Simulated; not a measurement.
A series of calculations on C

Part 1: A change

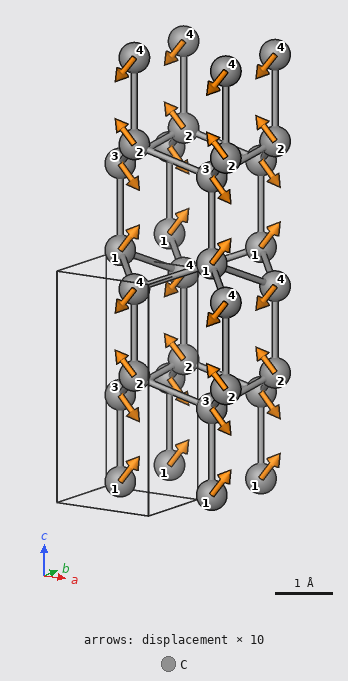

A symmetric starting cell of C. The orange arrows show how the atoms are displaced (without the part that the change of the cell carries along), magnified 10 times. Besides, the cell is strained by +3.9 % along c, −0.1 % along b, −4.0 % along [2 1 0] (volume −0.3 %). A ball-and-stick model of the cell of the calculation, repeated 2 × 2 × 2 with one cell outlined, seen slightly off an axis.

The calculation used an electronic-structure code, DFT PBE, scalar-relativistic, plane waves, PAW. Settings: plane-wave cutoff 420 eV; k-point mesh 12 × 12 × 6; occupations gaussian; smearing width 0.02 eV; no spin polarisation.

**Describe the displacements and the computed response.**

Atoms are displaced by 0.06 Å relative to the cell: C3 0.06 Å roughly along [2 1 −1]. No relaxation follows. The starting cell wasn't computed here and needn't be at equilibrium, so the pressure needn't be due to the change alone. The pressure is 4.2 GPa (not all of it need come from the change, since the unchanged cell can be under pressure at this level too). The principal stresses (compression positive) are 41.6 GPa along [2 1 0], 1.6 GPa along b, −30.7 GPa along c. The largest forces, 3.8 eV/Å, act on C1 and C3; on C1 it points along [−2 −1 −2]. The forces point straight back along the displacements (cosine −0.98). Among the bonded contacts that change: C–C 1.544 → 1.509 to 1.602 Å. The space group (tolerance 0.01 Å) goes from P6_3/mmc (No. 194) to Cmcm (No. 63).

Part 2: Distortion

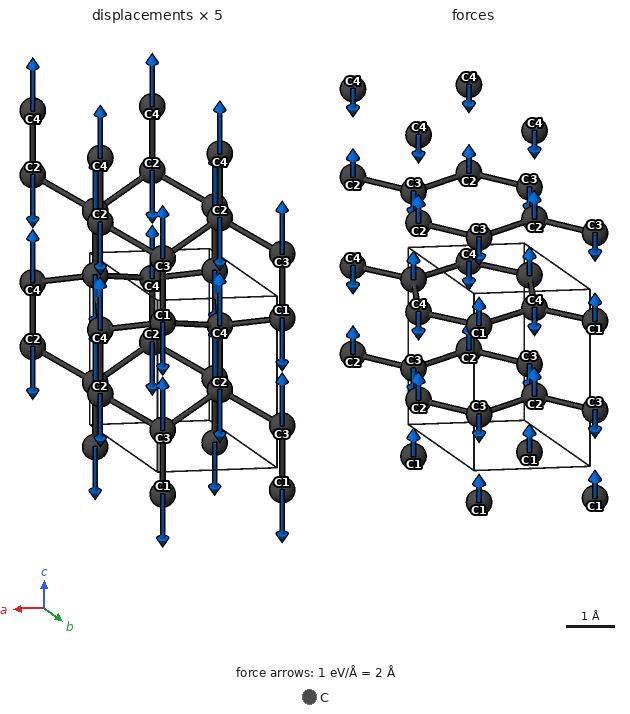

Left: a symmetric starting cell of C, with blue arrows for the displacements applied to it (without the part that the change of the cell carries along). Right: the displaced structure with the computed forces. Besides, the cell is strained by +3.1 % along c and −2.9 % across it (volume −2.9 %). The picture is a ball-and-stick view of the cell of the calculation, repeated 2 × 2 × 2 with one cell outlined, seen from a free direction.

Theory: DFT PBE, scalar-relativistic, plane waves, PAW. Set-up: plane-wave cutoff 420 eV; k-point mesh 12 × 12 × 6; occupations gaussian; smearing width 0.02 eV; no spin polarisation.

Q: Describe the distortion and the response.

A: Atoms are displaced by 0.26 Å relative to the cell: C1 0.26 Å along −c. No relaxation follows. The starting cell wasn't computed here and needn't be at equilibrium, so the pressure needn't be due to the change alone. The pressure is 63.1 GPa (not all of it need come from the change, since the unchanged cell can be under pressure at this level too). The principal stresses (compression positive) are 121.1 GPa along c and 34.1 GPa across it. The largest forces, 0.35 eV/Å, act on C1, C2, C3 and C4; on C1 it points along +c. The forces point straight back along the displacements (cosine −1.00). Among the bonded contacts that change: C–C 1.544 → 1.414 to 2.107 Å. Contacts break: C1–C3 (1.54 → 2.11 Å), C2–C4 (1.54 → 2.11 Å). The space group stays P6_3/mmc (No. 194).

Part 3: Distortion

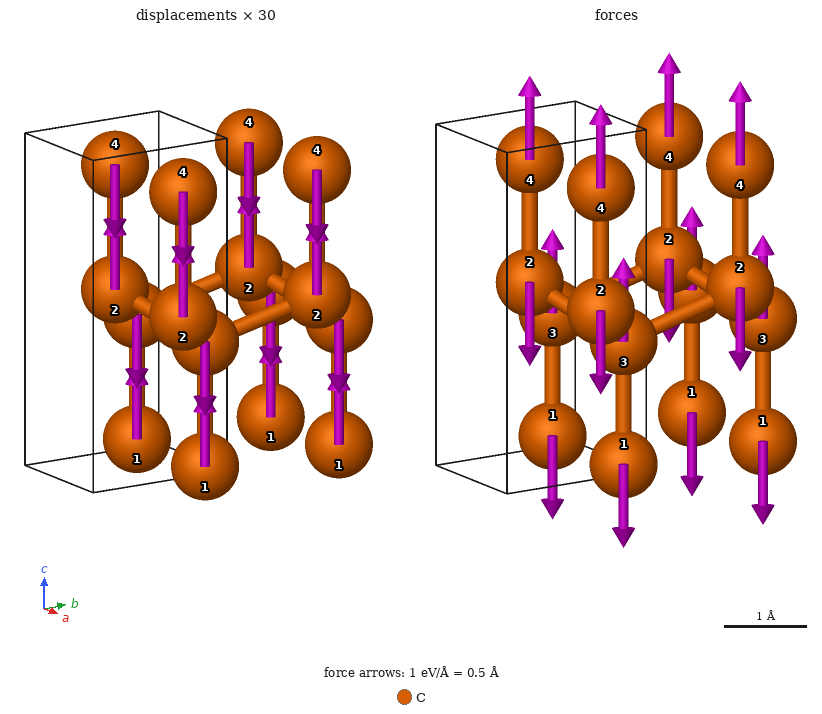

Left: a symmetric starting cell of C, with purple arrows for the displacements applied to it (without the part that the change of the cell carries along). Right: the displaced structure with the computed forces. Besides, the cell is strained by +2.7 % along c and +4.2 % across it (volume +11.4 %). Style: ball-and-stick. Shown: the cell of the calculation, repeated 2 × 2 × 1 with one cell outlined, slightly off an axis.

The calculation used DFT PBE, scalar-relativistic, plane waves, PAW. (plane-wave cutoff 420 eV; k-point mesh 12 × 12 × 6; occupations gaussian; smearing width 0.02 eV; no spin polarisation)

### Describe the distortion and the response.

Atoms are displaced by 0.03 Å relative to the cell: C2 0.03 Å along +c. No relaxation follows. The starting cell wasn't computed here and needn't be at equilibrium, so the pressure needn't be due to the change alone. Among the bonded contacts that change: C–C 1.544 → 1.524 to 1.628 Å. The space group stays P6_3/mmc (No. 194). The pressure is −34.1 GPa (not all of it need come from the change, since the unchanged cell can be under pressure at this level too). The principal stresses (compression positive) are −11.8 GPa along c and −45.3 GPa across it. The largest forces, 2.1 eV/Å, act on C1, C2, C3 and C4; on C1 it points along −c. The forces point straight back along the displacements (cosine −1.00).

Time and hardware: 3 timed runs behind this (PBE single point; inputs of 4 atoms) needed 2.3 to 7.8 s of wall time each, on one thread (processor not recorded). Launch command: `dft run input.yaml --threads 1 --pin off --max-ram 1331MiB --backend cpu --events-out ev --progress --plain --runs-dir out`. The program was a development build.
